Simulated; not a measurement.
La2PdO4: geometry relaxation (part 1 of 3)

La2PdO4 (7 atoms in the cell), computed with DFT PBE, scalar-relativistic, plane waves, PAW, spin-polarised.

The structure derives from an entry of the Crystallography Open Database.

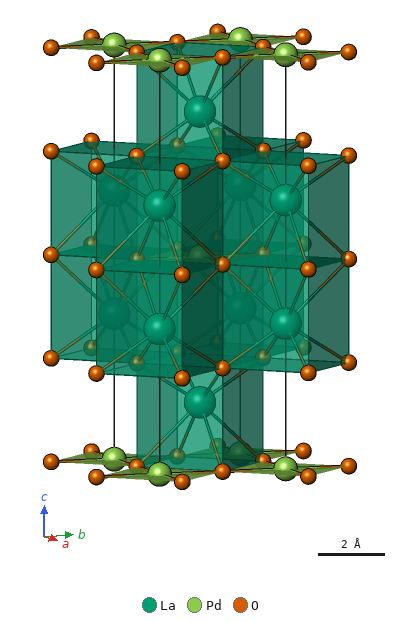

The starting structure (polyhedral view of the cell 2 times as large as that of the calculation, set on its symmetry axes, seen slightly off an axis; polyhedra are completed across the faces of the cell). An atom can appear more than once, as a periodic image.

The input
```yaml
crystal:
  lattice:
    - [-2.03423601, 2.03423601, 6.33096386]
    - [2.03423601, -2.03423601, 6.33096386]
    - [2.03423601, 2.03423601, -6.33096386]
  atoms:
    - { symbol: La, position: [0.351, 0.351, 0.0] }
    - { symbol: La, position: [0.649, 0.649, 0.0] }
    - { symbol: Pd, position: [0.0, 0.0, 0.0], spin: 0.17 }
    - { symbol: O, position: [0.5, 0.0, 0.5], spin: 0.07 }
    - { symbol: O, position: [0.0, 0.5, 0.5], spin: 0.07 }
    - { symbol: O, position: [0.75, 0.25, 0.5] }
    - { symbol: O, position: [0.25, 0.75, 0.5] }
basis:
  ecutwfc: 420
kpoints:
  mp_grid: { grid: [8, 8, 8] }
hamiltonian:
  xc: pbe
scf:
  occupations: { method: gaussian, width: 0.1 }
output:
  forces: true
  stress: true
  eigenvalues: true
  populations: true
magnetization:
  spin_polarized: true
relax:
  adjacent_minimum: "off"
  f_tol: 0.05
  max_steps: 80
  cell: { stress_tol: 0.5 }
```

Hardware: 8 threads of AMD EPYC (Zen 5), 32 GiB of memory available, shared host.

Command:
```bash
dft run input.yaml --threads 8 --pin off --max-ram 14336MiB --backend cpu --events-out ev --progress --plain --runs-dir out
```

What the program printed
```
basis.fft_grid_basis auto: the FFT boxes are laid along the combinations [[1, 0, 1], [0, 1, 1], [0, 0, 1]] of the cell's own vectors, 4.068, 4.068 and 6.954 Å long. The dense box has 30×30×48 points. Along the cell's own vectors, as sized, it would have 48×48×48, 2.56 times as many. Of the 16 symmetry operations that the crystal satisfies within crystal.symmetry.tolerance (time reversal apart; of a slab, those that keep its plane) the dense box along the cell's own vectors carries 16, and the one as laid loses 12 of those. basis.fft_grid_basis: typed keeps the cell's own vectors: state it where this run's energies or levels are differenced outside the engine with another run's, or held beside a run that keeps those vectors.
La: projections on atomic orbitals take those of the free atom [Kr 4d10] 4f0 5s2 5p6 5d1 6s2, of charge +0.00 (hamiltonian.pseudopotentials.projection_atoms); the dataset's partial waves leave at most 1.9e-5 of an orbital's norm unspanned inside its sphere
Engine: dft, x86_64-unknown-linux-gnu
Pseudopotentials: kind: paw
Pseudopotential: La, paw, valence charge 11, recommended cutoff 420 eV (normal), La.paw
Pseudopotential: Pd, paw, valence charge 18, recommended cutoff 420 eV (normal), Pd.paw
Pseudopotential: O, paw, valence charge 6, recommended cutoff 420 eV (normal), O.paw
Functional definition: PBE
  parameter kappa = 0.804
  parameter beta = 0.06672455060314922
  exchange = pbe_x(kappa = kappa, mu = beta*pi^2/3)
  correlation = pbe_c(beta = beta)
Crystal: 7 atoms, lattice volume = 104.793 Å³
Basis set: ecut = 420 eV, 2025 PW (Γ), FFT grids on a1+a3, a2+a3, a3, exchange–correlation on 60×60×96 points (8 copies of the dense FFT grid, shifted against one another)
Bands: 40, of which v1, the nominal top of the filled ones, is band 32 counted from 1 (31 counted from 0)
Symmetry: 16 space group operations
Space group: I4/mmm (ITA 139), of the structure as read, at distance tolerance 4.7e-5 Å
Magnetic group: BNS 139.531 (UNI 1191), of the structure as read, at distance tolerance 4.7e-5 Å
k-points: 59 of 512
Non-local potential: La, projectors of the file, l = 0: 3, l = 1: 2, l = 2: 2, l = 3: 3
Non-local potential: Pd, projectors of the file, l = 0: 2, l = 1: 2, l = 2: 2, l = 3: 1
Non-local potential: O, projectors of the file, l = 0: 2, l = 1: 2, l = 2: 1
PAW form: soft (Blöchl's): semilocal exchange-correlation on the pseudo side does not see the compensation charge
PAW one-centre angular grid: La, 590 points (default); XC on 64 Gauss nodes
PAW one-centre angular grid: Pd, 590 points (default); XC on 64 Gauss nodes
PAW one-centre angular grid: O, 110 points (default); XC on 64 Gauss nodes
Initial density: superposition of atomic densities (chi_scale 0.1, normalization cell, long waves kept (reshape's long-wave potential 0.04 eV rms))
Starting moments: Σ|m| = 0.31 μB on 3 of 7 sites
Initial wavefunctions: pseudopotential atomic-orbital guess
Functional: x = pbe(κ = 0.804, μ = 0.2195149727645171), c = pbe(β = 0.06672455060314922)
SCF iter   1: F=—  HF=-21768.594914 eV  |F-HF|=—  |Δ(HF+E_count)|=         —  Δρ=2.37e-1 (↑2.37e-1 ↓2.32e-1)  dr2=5.21e2  dr2_m=1.83e-2  M=0.058 μB ∫|m|=0.106 μB  β_m=0.30  ethr=3.10e-3  ⟨swp⟩=4.7  Hψ=15434  notcnv=0
Mixer restart at iter 1: flushing history
preconditioner: auto → Kerker (q_TF=auto, 2.513 Å⁻¹)  [metal: Δε(μ)=0.001 eV  Ē_g=9.406 eV  σ=0.100 eV  W_gap=0.01  n_scr=32 (ndim 8)  ℏωp=26.2 eV  f_vac=0.000  D(μ)=33.93/eV (n_scr^D=762)]
spin=Collinear: Kerker preconditioning applied to the charge; magnetization (m = ρ↑ − ρ↓) channel mixes plain (no charge-response kernel on spin).
SCF iter   2: F=—  HF=-21755.295856 eV  |F-HF|=—  |Δ(HF+E_count)|=    1.33e1  Δρ=7.88e-2 (↑7.54e-2 ↓7.88e-2)  dr2=2.26e1  dr2_m=7.07e-3  M=0.183 μB ∫|m|=0.184 μB  β_m=0.27  ethr=3.10e-3  ⟨swp⟩=14.8  Hψ=39249  notcnv=0  defer=39
SCF iter   3: F=—  HF=-21751.427925 eV  |F-HF|=—  |Δ(HF+E_count)|=    3.87e0  Δρ=4.88e-2 (↑4.73e-2 ↓4.88e-2)  dr2=8.00e0  dr2_m=3.40e-3  M=0.137 μB ∫|m|=0.145 μB  β_m=0.64  ethr=3.10e-3  ⟨swp⟩=4.1  Hψ=11155  notcnv=0  defer=366
SCF iter   4: F=—  HF=-21750.864442 eV  |F-HF|=—  |Δ(HF+E_count)|=   5.63e-1  Δρ=1.10e-2 (↑1.09e-2 ↓1.10e-2)  dr2=6.03e-1  dr2_m=7.43e-4  M=0.081 μB ∫|m|=0.095 μB  β_m=0.71  ethr=3.10e-3  ⟨swp⟩=10.4  Hψ=21105  notcnv=0  defer=406
SCF iter   5: F=—  HF=-21750.908165 eV  |F-HF|=—  |Δ(HF+E_count)|=   4.37e-2  Δρ=6.69e-3 (↑6.69e-3 ↓6.22e-3)  dr2=4.40e-1  dr2_m=2.24e-4  M=0.059 μB ∫|m|=0.070 μB  β_m=0.86  ethr=9.42e-4  ⟨swp⟩=10.3  Hψ=15056  notcnv=0  defer=461
SCF iter   6: F=—  HF=-21750.913365 eV  |F-HF|=—  |Δ(HF+E_count)|=   5.20e-3  Δρ=6.75e-3 (↑6.75e-3 ↓6.47e-3)  dr2=3.40e-1  dr2_m=8.31e-5  M=0.045 μB ∫|m|=0.051 μB  β_m=0.84  ethr=6.88e-4  ⟨swp⟩=4.4  Hψ=6897  notcnv=0  defer=392
SCF iter   7: F=—  HF=-21750.880011 eV  |F-HF|=—  |Δ(HF+E_count)|=         —  Δρ=5.23e-3 (↑5.23e-3 ↓4.93e-3)  dr2=2.33e-1  dr2_m=7.29e-5  M=0.036 μB ∫|m|=0.042 μB  β_m=0.84  ethr=5.31e-4  ⟨swp⟩=4.9  Hψ=7164  notcnv=0  defer=376
Mixer restart at iter 7: flushing history
SCF iter   8: F=—  HF=-21750.817695 eV  |F-HF|=—  |Δ(HF+E_count)|=         —  Δρ=2.86e-3 (↑2.59e-3 ↓2.86e-3)  dr2=4.76e-2  dr2_m=9.98e-5  M=0.024 μB ∫|m|=0.028 μB  β_m=0.84  ethr=3.64e-4  ⟨swp⟩=7.3  Hψ=9951  notcnv=0  defer=401
Mixer restart at iter 8: flushing history
SCF iter   9: F=—  HF=-21750.813508 eV  |F-HF|=—  |Δ(HF+E_count)|=   4.19e-3  Δρ=1.22e-3 (↑1.22e-3 ↓1.11e-3)  dr2=2.07e-2  dr2_m=5.15e-5  M=0.017 μB ∫|m|=0.020 μB  β_m=0.88  ethr=7.44e-5  ⟨swp⟩=3.7  Hψ=10317  notcnv=0  defer=357
SCF iter  10: F=—  HF=-21750.810176 eV  |F-HF|=—  |Δ(HF+E_count)|=   3.33e-3  Δρ=9.22e-4 (↑8.65e-4 ↓9.22e-4)  dr2=8.90e-3  dr2_m=2.20e-5  M=0.012 μB ∫|m|=0.014 μB  β_m=0.94  ethr=3.23e-5  ⟨swp⟩=2.5  Hψ=6816  notcnv=0  defer=342
SCF iter  11: F=—  HF=-21750.808091 eV  |F-HF|=—  |Δ(HF+E_count)|=   2.08e-3  Δρ=5.23e-4 (↑4.98e-4 ↓5.23e-4)  dr2=1.38e-3  dr2_m=9.01e-7  M=0.002 μB ∫|m|=0.003 μB  β_m=0.84  ethr=1.39e-5  ⟨swp⟩=2.6  Hψ=7568  notcnv=0  defer=344
SCF iter  12: F=—  HF=-21750.808046 eV  |F-HF|=—  |Δ(HF+E_count)|=   4.54e-5  Δρ=2.36e-4 (↑2.36e-4 ↓2.33e-4)  dr2=2.19e-4  dr2_m=1.23e-7  M=0.001 μB ∫|m|=0.001 μB  β_m=0.86  ethr=2.16e-6  ⟨swp⟩=2.3  Hψ=7901  notcnv=0  defer=339
SCF iter  13: F=—  HF=-21750.808043 eV  |F-HF|=—  |Δ(HF+E_count)|=   2.24e-6  Δρ=1.07e-4 (↑1.07e-4 ↓1.06e-4)  dr2=6.32e-5  dr2_m=2.01e-9  M=0.000 μB ∫|m|=0.000 μB  β_m=0.80  ethr=3.43e-7  ⟨swp⟩=2.2  Hψ=7888  notcnv=0  defer=336
SCF iter  14: F=—  HF=-21750.808027 eV  |F-HF|=—  |Δ(HF+E_count)|=   1.69e-5  Δρ=3.39e-5 (↑3.39e-5 ↓3.26e-5)  dr2=8.00e-6  dr2_m=2.95e-9  M=-0.000 μB ∫|m|=0.000 μB  β_m=0.90  ethr=9.87e-8  ⟨swp⟩=2.0  Hψ=6613  notcnv=0  defer=336
SCF iter  15: F=—  HF=-21750.808027 eV  |F-HF|=—  |Δ(HF+E_count)|=   5.13e-7  Δρ=1.37e-5 (↑1.33e-5 ↓1.37e-5)  dr2=1.66e-6  dr2_m=3.38e-9  M=-0.000 μB ∫|m|=0.000 μB  β_m=0.95  ethr=1.25e-8  ⟨swp⟩=2.1  Hψ=7518  notcnv=0  defer=335
SCF iter  16: F=—  HF=-21750.808028 eV  |F-HF|=—  |Δ(HF+E_count)|=   4.08e-7  Δρ=4.04e-6 (↑4.04e-6 ↓4.01e-6)  dr2=8.39e-8  dr2_m=7.92e-10  M=-0.000 μB ∫|m|=0.000 μB  β_m=0.98  ethr=2.59e-9  ⟨swp⟩=2.0  Hψ=7288  notcnv=0  defer=335
SCF iter  17: F=—  HF=-21750.808028 eV  |F-HF|=—  |Δ(HF+E_count)|=   7.50e-8  Δρ=1.42e-6 (↑1.23e-6 ↓1.42e-6)  dr2=8.82e-9  dr2_m=1.37e-10  M=-0.000 μB ∫|m|=0.000 μB  β_m=0.99  ethr=1.31e-10  ⟨swp⟩=2.1  Hψ=7887  notcnv=0  defer=335
iter 18 did not close the SCF: its close was put off until two iterations running show no level that it waits for move by more than its bar (scf_convergence_deferred on its scf_iter line)
SCF iter  18: F=-21750.808028 eV  HF=-21750.808028 eV  |F-HF|=5.97e-10  |Δ(HF+E_count)|=   3.52e-9  Δρ=5.25e-7 (↑5.25e-7 ↓4.84e-7)  dr2=8.52e-10  dr2_m=9.12e-12  M=-0.000 μB ∫|m|=0.000 μB  β_m=0.99  ethr=1.38e-11  ⟨swp⟩=16.9  Hψ=33882  notcnv=0
iter 19 did not close the SCF: its close was put off until two iterations running show no level that it waits for move by more than its bar (scf_convergence_deferred on its scf_iter line)
SCF iter  19: F=-21750.808028 eV  HF=-21750.808028 eV  |F-HF|=3.64e-12  |Δ(HF+E_count)|=  8.37e-11  Δρ=1.05e-7 (↑1.01e-7 ↓1.05e-7)  dr2=2.76e-11  dr2_m=3.20e-12  M=-0.000 μB ∫|m|=0.000 μB  β_m=1.00  ethr=1.33e-12  ⟨swp⟩=1.0  Hψ=13523  notcnv=0
SCF iter  20: F=-21750.808028 eV  HF=-21750.808028 eV  |F-HF|=1.09e-11  |Δ(HF+E_count)|=  1.82e-11  Δρ=6.90e-8 (↑5.33e-8 ↓6.90e-8)  dr2=9.08e-12  dr2_m=7.28e-13  M=-0.000 μB ∫|m|=0.000 μB  ethr=1.00e-12  ⟨swp⟩=1.0  Hψ=9912  notcnv=0
WARN: the starting moments were not kept: the SCF closed with an absolute magnetisation of 5.5e-6 μB, where they sum to 0.31 μB in size (3 sites). That is at most 0.1 of that sum. Measured as dr2_m measures the in/out step, that magnetisation stands 1.2e-11 eV from none, at or under the dr2_threshold of 1.0e-7 eV: it is no larger than a step whose dr2_m would equal this threshold. The system may hold no moment; this SCF shows only that its start led to no more than that. To try another start: raise the starting moments (crystal.atoms[].spin, magnetization.per_species, magnetization.initial_magnetization, or on a non-collinear deck that types none of these the spinor_matrix: blocks that start its atoms; where the total moment is fixed, keep their sum and leave initial_magnetization as it is; typed ones take the place of any that the run laid by itself, positive ones on a crystal's lanthanoids without a Hubbard term where scf.initial_density.shell_occupations: [] is typed) or, if the notice of its spin-set hold's release reads "site moments contracting" or "site moments show no strong build", lengthen the hold (scf.mixing.spin_hold: { on: { confirm: 4 } }). Each may lead to a state that holds a moment. A second SCF, from the converged charge density, with the starting moments and any scf.initial_density.shell_occupations laid on it anew, would have followed, and was not run: the deck does not ask for one (magnetization.retry_lost_moments is false, the default). To let it run, set magnetization.retry_lost_moments: true and run the deck again, where that key's refused combinations let it; where memory then withholds it, that run's warning says so.
SCF 1 converged in 20 iterations: F = -21750.808028 eV  dr2 = 9.08e-12
  greatest PAW one-centre occupation: 0.999 electrons in one spin orbital (limit 2), on the Pd atom at site 2 (counted from 0), in its partial waves of l = 0
relax step   1: F+E_penalty+E_count = -21750.80802762 eV  Δ(F+E_penalty+E_count) = +0.000e0 eV  max|allowed force component| = 6.334e-1 eV/Å  Δτ_max = 0.0000 Å  P = +0.741 GPa  Ω = 104.793 Å³  (20 SCF iters, dr2 threshold 1.00e-7 eV, accepted)
Crystal: 7 atoms, lattice volume = 108.410 Å³
Basis set: ecut = 420 eV, 2137 PW (Γ), FFT grids on a1+a3, a2+a3, a3, exchange–correlation on 60×60×96 points (8 copies of the dense FFT grid, shifted against one another)
Initial density: handed on by an earlier stage of this run
Starting moments: Σ|m| = 0.31 μB on 3 of 7 sites; this step starts from the density that it was given
Initial wavefunctions: those handed on with the density
iter 1 solved again at ethr=2.81e-4 eV; its pass at ethr=3.10e-3 eV (dr2=1.80e-1 eV) is discarded
```

Cost: the PBE cell relaxation behind this (7 atoms in its input) took 11 s (wall time) on 8 threads of AMD EPYC 9R45 (Zen 5). The machine was shared, and the program was a development build.
